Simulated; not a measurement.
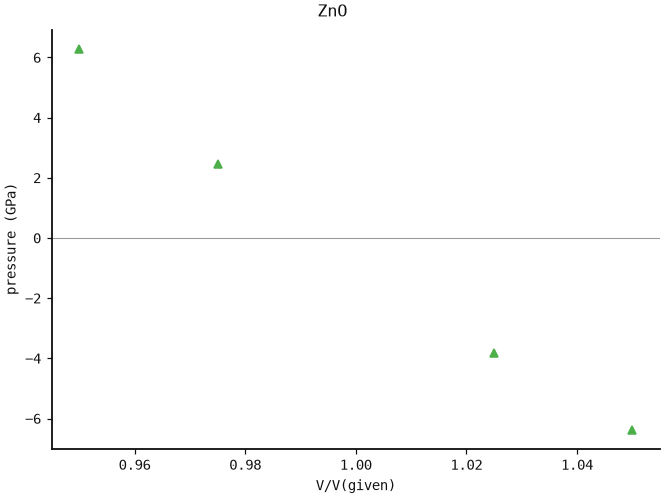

The picture above shows the pressure against V/V(given) for ZnO, space group F-43m (No. 216).

The given structure:
```
CELL_PARAMETERS angstrom
0.00000 2.31450 2.31450
2.31450 0.00000 2.31450
2.31450 2.31450 0.00000
ATOMIC_POSITIONS crystal
Zn 0.00000 0.00000 0.00000
O 0.75000 0.75000 0.75000
```

Computed with an electronic-structure code: periodic Kohn-Sham DFT of a crystal at fixed atoms, scaled to the stated factor times the given cell; pressure positive in compression. Level: PBE.

method frozen-core PAW; relativity scalar; k mesh 10×10×10; occupations Fermi–Dirac; smearing width 0.02 eV; wave cutoff 420 eV; PAW set soft_2.

V(given) is 12.40 Å³/atom.

The point at V/V(given) 1.000 is left out of the plot. What does the calculation give there?

```
V/V(given)  pressure (GPa)
     1.000            -0.9
```

Time and hardware: 5 timed runs behind this (inputs of 2 atoms) took 1 to 10 s of wall time each (median 1 s), on one thread (processor not recorded). The program was a development build.
